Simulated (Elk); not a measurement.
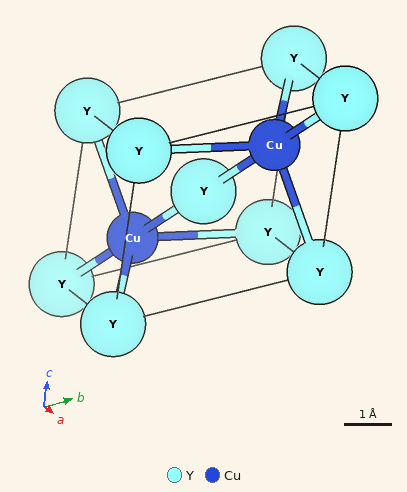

The input geometry (ball-and-stick view of the cell of the calculation, seen slightly off an axis). Near neighbours in the crystal (not all of them lie inside the picture): Y has 8 Cu at 2.99 Å; Cu has 8 Y at 2.99 Å.

**Run report: YCu, single-point calculation**

The run: single-point calculation of YCu (Pm-3m, 4 atoms in the cell). Method and program: DFT, PBE, all-electron APW+lo, core hole, Dirac cores, scalar-relativistic bands, no spin polarisation (Elk 11.2.3 (patched build)).

The structure derives from a Materials Project entry. It belongs to a series of runs on one base structure; here: hole of 1 electron in 2p3/2 of atom 3 (Cu); settings varied at random: stype 1.

**Input file (elk.in)**
```
tasks
  0

xctype
  20

rgkmax
  7.0

gmaxvr
  12.0

lmaxapw
  8

lmaxo
  6

lmaxi
  3

nrmtscf
  1.5

nempty
  10

epspot
  1e-06

epsengy
  1e-05

maxscl
  120

lradstp
  4

swidth
  0.003

stype
  1

sppath
  './'

avec
  0.00000000000 6.53489099445 6.53489099445
  6.53489099445 0.00000000000 6.53489099445
  6.53489099445 6.53489099445 0.00000000000

atoms
  3
  'Y.in'
  2
  0.000000000000 0.000000000000 0.000000000000   0.000 0.000 0.000
  0.500000000000 0.500000000000 0.500000000000   0.000 0.000 0.000
  'Cu_h1.in'
  1
  0.250000000000 0.250000000000 0.250000000000   0.000 0.000 0.000
  'Cu.in'
  1
  0.750000000000 0.750000000000 0.750000000000   0.000 0.000 0.000

ngridk
  7 7 7
```

Hardware: 1 thread of Arm Neoverse V1, 24 GiB of memory available, shared host.

Launch command:
```bash
OMP_NUM_THREADS=1 elk
```

**Standard output**
```
┌─────────────────────────────────┐
│ Elk code version 11.2.3 started │
└─────────────────────────────────┘

Info(readinput): the functional depends on the density's gradient
 twice the muffin-tin radial points are taken where nrmtscf is not given

┌──────────────────┐
│ Current task : 0 │
└──────────────────┘

Info(findsymcrys): atomic basis shift (lattice) :
  0.7500000000      0.7500000000      0.7500000000
See GEOMETRY.OUT for new atomic positions

┌──────────────────┐
│ Elk code stopped │
└──────────────────┘
```

**INFO.OUT (set-up, first and last loops)**
```
┌─────────────────────────┐
│ Elk code version 11.2.3 │
└─────────────────────────┘

All units are atomic (Hartree, Bohr, etc.)

┌─────────────────────────────────────────────────┐
│ Ground-state run starting from atomic densities │
└─────────────────────────────────────────────────┘

Lattice vectors :
   0.000000000       6.534890994       6.534890994
   6.534890994       0.000000000       6.534890994
   6.534890994       6.534890994       0.000000000

Reciprocal lattice vectors :
 -0.4807414012      0.4807414012      0.4807414012
  0.4807414012     -0.4807414012      0.4807414012
  0.4807414012      0.4807414012     -0.4807414012

Unit cell volume      :    558.1424299
Brillouin zone volume :   0.4444209939

Muffin-tin inner radius fraction :   0.1000000000E-01

Nuclei treated as point charges

Species : 1 (Y)
 parameters loaded from : Y.in
 name : yttrium
 nuclear charge    :   -39.00000000
 electronic charge :    39.00000000
 atomic mass :    162065.4503
 muffin-tin radius :    2.790000000
 number of radial points in muffin-tin :    897
 inner part over the whole radius :   0.9967110196E-02
 number on inner part of muffin-tin    :    645
 approximate nuclear radius :   0.8135895711E-04
 number of mesh points to nuclear radius :    326
 atomic positions (lattice), magnetic fields (Cartesian) :
  1 :  -0.25000000 -0.25000000 -0.25000000    0.00000000  0.00000000  0.00000000
  2 :   0.25000000  0.25000000  0.25000000    0.00000000  0.00000000  0.00000000

Species : 2 (Cu_h1)
 parameters loaded from : Cu_h1.in
 name : copper
 nuclear charge    :   -29.00000000
 electronic charge :    29.00000000
 atomic mass :    115837.2717
 muffin-tin radius :    2.580000000
 number of radial points in muffin-tin :    749
 inner part over the whole radius :   0.9406900179E-02
 number on inner part of muffin-tin    :    533
 approximate nuclear radius :   0.7406004541E-04
 number of mesh points to nuclear radius :    265
 atomic positions (lattice), magnetic fields (Cartesian) :
  1 :   0.00000000  0.00000000  0.00000000    0.00000000  0.00000000  0.00000000

Species : 3 (Cu)
 parameters loaded from : Cu.in
 name : copper
 nuclear charge    :   -29.00000000
 electronic charge :    29.00000000
 atomic mass :    115837.2717
 muffin-tin radius :    2.580000000
 number of radial points in muffin-tin :    749
 inner part over the whole radius :   0.9406900179E-02
 number on inner part of muffin-tin    :    533
 approximate nuclear radius :   0.7406004541E-04
 number of mesh points to nuclear radius :    265
 atomic positions (lattice), magnetic fields (Cartesian) :
  1 :   0.50000000  0.50000000  0.50000000    0.00000000  0.00000000  0.00000000

Total number of atoms per unit cell :    4
Total muffin-tin volume :    325.8137447
 ratio of muffin-tin to unit cell volume :   0.5837465981

Spin treatment :
 spin-unpolarised

Number of Bravais lattice symmetries :   48
Number of crystal symmetries         :   48
Crystal has inversion symmetry
Real symmetric eigensolver will be used

k-point grid :      7     7     7
k-point offset :    0.000000000       0.000000000       0.000000000
k-point set is reduced with full crystal symmetry group
Total number of k-points :       20

Muffin-tin radius times maximum |G+k| :    7.000000000
 using average radius
Maximum |G+k| for APW functions       :    2.607076350
Maximum (1/2)|G+k|²                   :    3.398423548
Maximum |G| for potential and density :    12.00000000
Constant for pseudocharge density :    8
 order of it for each species :   15  15  15
 order of it for pair densities of each species (exact exchange by exxq0 0: 15) :   10   9   9
Radial integration step length :    4

G-vector grid sizes :     36    36    36
Number of G-vectors :    16361

Maximum angular momentum used for
 APW functions            :    8
 outer part of muffin-tin :    6
 inner part of muffin-tin :    3

Total nuclear charge    :   -136.0000000
Total core charge       :    79.00000000
Total valence charge    :    57.00000000
Total excess charge     :    0.000000000
Total electronic charge :    136.0000000

Effective Wigner radius, rₛ :   0.9932056323

Number of empty states         :     40
Total number of valence states :     69
Total number of core states    :     80

Third-order local-orbitals added for an l without core states : T
Total number of local-orbitals :     70

Exchange-correlation functional :     20     0     0
 Perdew-Burke-Ernzerhof, Phys. Rev. Lett. 77, 3865 (1996)
 gradient requirement :    1
 generalised gradient approximation (GGA)

Smearing type :    1
 Methfessel-Paxton order 1, Phys. Rev. B 40, 3616 (1989)
Smearing width :   0.3000000000E-02
Effective electronic temperature (K) :    947.3250744

Mixing type :    3
 Broyden mixing, J. Phys. A: Math. Gen. 17, L317 (1984)

Kohn-Sham potential initialised from atomic data

┌──────────────────────────────┐
│ Self-consistent loop started │
└──────────────────────────────┘

┌─────────────────┐
│ Loop number : 1 │
└─────────────────┘

Energies :
 Fermi                       :     0.16867945251780
 sum of occupied eigenvalues :     -5894.4380741506
 electron kinetic            :      10295.973779239
 core electron kinetic       :      9809.5245270581
 Coulomb                     :     -19991.666791536
 Coulomb potential           :     -15763.484346635
 nuclear-nuclear             :     -1303.1090828860
 electron-nuclear            :     -21649.122405035
 Hartree                     :      2960.5646963853
 Madelung                    :     -12109.924618218
 xc potential                :     -426.92750675489
 exchange                    :     -343.84725773056
 correlation                 :     -6.7241822130340
 total energy                :     -10046.264452240

Charges :
 core                        :    79.00000000
 valence                     :    57.00000000
 interstitial                :    5.546839736
 muffin-tins (core leakage)
  species : 1 (Y)
   atom 1                    :    37.55692529     (  0.1519878058E-05)
   atom 2                    :    37.55692529     (  0.1519878058E-05)
  species : 2 (Cu_h1)
   atom 1                    :    28.32939629     (  0.4369039735E-04)
  species : 3 (Cu)
   atom 1                    :    27.00991339     (  0.6475653708E-04)
 total in muffin-tins        :    130.4531603
 total calculated charge     :    135.9995057
 total charge                :    136.0000000
 error                       :   0.4943048438E-03

┌─────────────────┐
│ Loop number : 2 │
└─────────────────┘

Energies :
 Fermi                       :     0.16610408828263
 sum of occupied eigenvalues :     -5894.6951388278
 electron kinetic            :      10299.670799581
 core electron kinetic       :      9809.5758631504
 Coulomb                     :     -19995.556631799
 Coulomb potential           :     -15761.136908444
 nuclear-nuclear             :     -1303.1090828860
 electron-nuclear            :     -21659.221698275
 Hartree                     :      2966.7741493619
 Madelung                    :     -12114.988177577
 xc potential                :     -433.22902996465
 exchange                    :     -344.22373215108
 correlation                 :     -6.7251025204931
 total energy                :     -10046.834666889

Charges :
 core                        :    79.00000000
 valence                     :    57.00000000
 interstitial                :    5.393848437
 muffin-tins (core leakage)
  species : 1 (Y)
   atom 1                    :    37.45966585     (  0.1520759739E-05)
   atom 2                    :    37.45966585     (  0.1520759739E-05)
  species : 2 (Cu_h1)
   atom 1                    :    28.31096908     (  0.4360477443E-04)
  species : 3 (Cu)
   atom 1                    :    27.37585078     (  0.6372729398E-04)
 total in muffin-tins        :    130.6061516
 total calculated charge     :    135.9995176
 total charge                :    136.0000000
 error                       :   0.4824115723E-03

RMS change in Kohn-Sham potential (target) :   0.5694311629     (  0.1000000000E-05)
Absolute change in total energy (target)   :   0.5702146491     (  0.1000000000E-04)

[... loops left out ...]

┌──────────────────┐
│ Loop number : 18 │
└──────────────────┘

Energies :
 Fermi                       :     0.24976830230552
 sum of occupied eigenvalues :     -5886.9974280677
 electron kinetic            :      10318.416280277
 core electron kinetic       :      9808.5349870907
 Coulomb                     :     -20012.885719176
 Coulomb potential           :     -15746.258449917
 nuclear-nuclear             :     -1303.1090828860
 electron-nuclear            :     -21708.661246485
 Hartree                     :      2998.8846101951
 Madelung                    :     -12139.756494217
 xc potential                :     -459.15525842793
 exchange                    :     -346.07490731889
 correlation                 :     -6.7334139962773
 total energy                :     -10047.277760214

Charges :
 core                        :    79.00000000
 valence                     :    57.00000000
 interstitial                :    4.653079811
 muffin-tins (core leakage)
  species : 1 (Y)
   atom 1                    :    37.21546777     (  0.1451733088E-05)
   atom 2                    :    37.21546777     (  0.1451733088E-05)
  species : 2 (Cu_h1)
   atom 1                    :    28.35524229     (  0.4063706855E-04)
  species : 3 (Cu)
   atom 1                    :    28.56074236     (  0.5629303638E-04)
 total in muffin-tins        :    131.3469202
 total calculated charge     :    135.9995848
 total charge                :    136.0000000
 error                       :   0.4152009987E-03

RMS change in Kohn-Sham potential (target) :   0.1236376834E-06 (  0.1000000000E-05)
Absolute change in total energy (target)   :   0.6013762686E-05 (  0.1000000000E-04)

Convergence targets achieved

┌──────────────────┐
│ Loop number : 19 │
└──────────────────┘

Energies :
 Fermi                       :     0.24976826540436
 sum of occupied eigenvalues :     -5886.9974314690
 electron kinetic            :      10318.416279140
 core electron kinetic       :      9808.5349894413
 Coulomb                     :     -20012.885720076
 Coulomb potential           :     -15746.258453181
 nuclear-nuclear             :     -1303.1090828860
 electron-nuclear            :     -21708.661244797
 Hartree                     :      2998.8846076071
 Madelung                    :     -12139.756493485
 xc potential                :     -459.15525742732
 exchange                    :     -346.07490720926
 correlation                 :     -6.7334140006768
 total energy                :     -10047.277762146

Charges :
 core                        :    79.00000000
 valence                     :    57.00000000
 interstitial                :    4.653080022
 muffin-tins (core leakage)
  species : 1 (Y)
   atom 1                    :    37.21546777     (  0.1451733667E-05)
   atom 2                    :    37.21546777     (  0.1451733667E-05)
  species : 2 (Cu_h1)
   atom 1                    :    28.35524228     (  0.4063706768E-04)
  species : 3 (Cu)
   atom 1                    :    28.56074216     (  0.5629303676E-04)
 total in muffin-tins        :    131.3469200
 total calculated charge     :    135.9995848
 total charge                :    136.0000000
 error                       :   0.4152009269E-03

┌──────────────────────────────┐
│ Self-consistent loop stopped │
└──────────────────────────────┘

Wrote STATE.OUT
```

**File EVALCORE.OUT**
```
Species :    1 (Y), atom :    1
 n =  1, l =  0, k =  1 :   -619.1584544
 n =  2, l =  0, k =  1 :   -84.44464723
 n =  2, l =  1, k =  1 :   -77.04274438
 n =  2, l =  1, k =  2 :   -74.22211236
 n =  3, l =  0, k =  1 :   -13.10086610
 n =  3, l =  1, k =  1 :   -10.37846704
 n =  3, l =  1, k =  2 :   -9.937611018
 n =  3, l =  2, k =  2 :   -5.148783222
 n =  3, l =  2, k =  3 :   -5.069960489

Species :    1 (Y), atom :    2
 n =  1, l =  0, k =  1 :   -619.1584544
 n =  2, l =  0, k =  1 :   -84.44464723
 n =  2, l =  1, k =  1 :   -77.04274438
 n =  2, l =  1, k =  2 :   -74.22211236
 n =  3, l =  0, k =  1 :   -13.10086610
 n =  3, l =  1, k =  1 :   -10.37846704
 n =  3, l =  1, k =  2 :   -9.937611018
 n =  3, l =  2, k =  2 :   -5.148783222
 n =  3, l =  2, k =  3 :   -5.069960489

Species :    2 (Cu_h1), atom :    1
 n =  1, l =  0, k =  1 :   -327.8837202
 n =  2, l =  0, k =  1 :   -40.23518202
 n =  2, l =  1, k =  1 :   -35.65913484
 n =  2, l =  1, k =  2 :   -34.88052079
 n =  3, l =  0, k =  1 :   -4.141358976

Species :    3 (Cu), atom :    1
 n =  1, l =  0, k =  1 :   -324.8834216
 n =  2, l =  0, k =  1 :   -38.73373883
 n =  2, l =  1, k =  1 :   -33.89218970
 n =  2, l =  1, k =  2 :   -33.13906856
 n =  3, l =  0, k =  1 :   -3.899213628
```

**File LINENGY.OUT**
```
Species : 1 (Y), atom : 1
 APW functions :
  l = 0, energy derivative = 0 :   0.1500000000
  l = 1, energy derivative = 0 :   0.1500000000
  l = 2, energy derivative = 0 :   0.1500000000
  l = 3, energy derivative = 0 :   0.1500000000
  l = 4, energy derivative = 0 :   0.1500000000
  l = 5, energy derivative = 0 :   0.1500000000
  l = 6, energy derivative = 0 :   0.1500000000
  l = 7, energy derivative = 0 :   0.1500000000
  l = 8, energy derivative = 0 :   0.1500000000
 local-orbital functions :
  l.o. = 1, l = 0, energy derivative = 0 :   0.1500000000
  l.o. = 1, l = 0, energy derivative = 1 :   0.1500000000
  l.o. = 2, l = 1, energy derivative = 0 :   0.1500000000
  l.o. = 2, l = 1, energy derivative = 1 :   0.1500000000
  l.o. = 3, l = 2, energy derivative = 0 :   0.1500000000
  l.o. = 3, l = 2, energy derivative = 1 :   0.1500000000
  l.o. = 4, l = 0, energy derivative = 0 :   0.1500000000
  l.o. = 4, l = 0, energy derivative = 0 :   -1.315779430
  l.o. = 5, l = 1, energy derivative = 0 :   0.1500000000
  l.o. = 5, l = 1, energy derivative = 0 :  -0.5750003505

Species : 1 (Y), atom : 2
 APW functions :
  l = 0, energy derivative = 0 :   0.1500000000
  l = 1, energy derivative = 0 :   0.1500000000
  l = 2, energy derivative = 0 :   0.1500000000
  l = 3, energy derivative = 0 :   0.1500000000
  l = 4, energy derivative = 0 :   0.1500000000
  l = 5, energy derivative = 0 :   0.1500000000
  l = 6, energy derivative = 0 :   0.1500000000
  l = 7, energy derivative = 0 :   0.1500000000
  l = 8, energy derivative = 0 :   0.1500000000
 local-orbital functions :
  l.o. = 1, l = 0, energy derivative = 0 :   0.1500000000
  l.o. = 1, l = 0, energy derivative = 1 :   0.1500000000
  l.o. = 2, l = 1, energy derivative = 0 :   0.1500000000
  l.o. = 2, l = 1, energy derivative = 1 :   0.1500000000
  l.o. = 3, l = 2, energy derivative = 0 :   0.1500000000
  l.o. = 3, l = 2, energy derivative = 1 :   0.1500000000
  l.o. = 4, l = 0, energy derivative = 0 :   0.1500000000
  l.o. = 4, l = 0, energy derivative = 0 :   -1.315779430
  l.o. = 5, l = 1, energy derivative = 0 :   0.1500000000
  l.o. = 5, l = 1, energy derivative = 0 :  -0.5750003505

Species : 2 (Cu_h1), atom : 1
 APW functions :
  l = 0, energy derivative = 0 :   0.1500000000
  l = 1, energy derivative = 0 :   0.1500000000
  l = 2, energy derivative = 0 :   0.1500000000
  l = 3, energy derivative = 0 :   0.1500000000
  l = 4, energy derivative = 0 :   0.1500000000
  l = 5, energy derivative = 0 :   0.1500000000
  l = 6, energy derivative = 0 :   0.1500000000
  l = 7, energy derivative = 0 :   0.1500000000
  l = 8, energy derivative = 0 :   0.1500000000
 local-orbital functions :
  l.o. = 1, l = 0, energy derivative = 0 :   0.1500000000
  l.o. = 1, l = 0, energy derivative = 1 :   0.1500000000
  l.o. = 2, l = 1, energy derivative = 0 :   0.1500000000
  l.o. = 2, l = 1, energy derivative = 1 :   0.1500000000
  l.o. = 3, l = 2, energy derivative = 0 :   0.1500000000
  l.o. = 3, l = 2, energy derivative = 1 :   0.1500000000
  l.o. = 4, l = 1, energy derivative = 0 :   0.1500000000
  l.o. = 4, l = 1, energy derivative = 0 :   -2.575844732
  l.o. = 5, l = 2, energy derivative = 0 :   0.1500000000
  l.o. = 5, l = 2, energy derivative = 0 :  -0.3360091133E-01
  l.o. = 6, l = 2, energy derivative = 0 :   0.1500000000
  l.o. = 6, l = 2, energy derivative = 1 :   0.1500000000
  l.o. = 6, l = 2, energy derivative = 2 :   0.1500000000

Species : 3 (Cu), atom : 1
 APW functions :
  l = 0, energy derivative = 0 :   0.1500000000
  l = 1, energy derivative = 0 :   0.1500000000
  l = 2, energy derivative = 0 :   0.1500000000
  l = 3, energy derivative = 0 :   0.1500000000
  l = 4, energy derivative = 0 :   0.1500000000
  l = 5, energy derivative = 0 :   0.1500000000
  l = 6, energy derivative = 0 :   0.1500000000
  l = 7, energy derivative = 0 :   0.1500000000
  l = 8, energy derivative = 0 :   0.1500000000
 local-orbital functions :
  l.o. = 1, l = 0, energy derivative = 0 :   0.1500000000
  l.o. = 1, l = 0, energy derivative = 1 :   0.1500000000
  l.o. = 2, l = 1, energy derivative = 0 :   0.1500000000
  l.o. = 2, l = 1, energy derivative = 1 :   0.1500000000
  l.o. = 3, l = 2, energy derivative = 0 :   0.1500000000
  l.o. = 3, l = 2, energy derivative = 1 :   0.1500000000
  l.o. = 4, l = 1, energy derivative = 0 :   0.1500000000
  l.o. = 4, l = 1, energy derivative = 0 :   -2.332344799
  l.o. = 5, l = 2, energy derivative = 0 :   0.1500000000
  l.o. = 5, l = 2, energy derivative = 0 :   0.1501175504
  l.o. = 6, l = 2, energy derivative = 0 :   0.1500000000
  l.o. = 6, l = 2, energy derivative = 1 :   0.1500000000
  l.o. = 6, l = 2, energy derivative = 2 :   0.1500000000
```

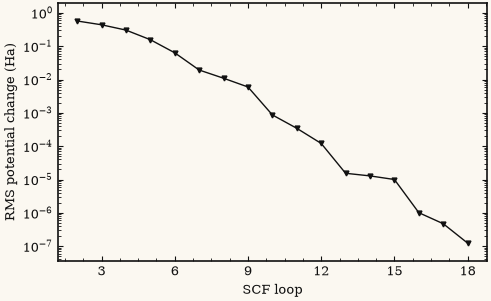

Convergence of the self-consistent field: RMS potential change against the SCF loop. The residual falls at every step.

**Key numbers**

```json
{"quantity": "outcome", "value": "converged"}
{"quantity": "space group (tolerance 0.01 Å)", "value": "Pm-3m (221)"}
{"quantity": "total energy", "value": "−10047.277762 hartree"}
{"quantity": "Fermi energy", "value": "0.249768 hartree"}
{"quantity": "wall time", "value": "21 s"}
{"quantity": "peak memory", "value": "0.08 GiB"}
```

**Remarks**

Settings noted for this run: hole of 1 electron in 2p3/2 of atom 3 (Cu); settings drawn wide: stype 1.
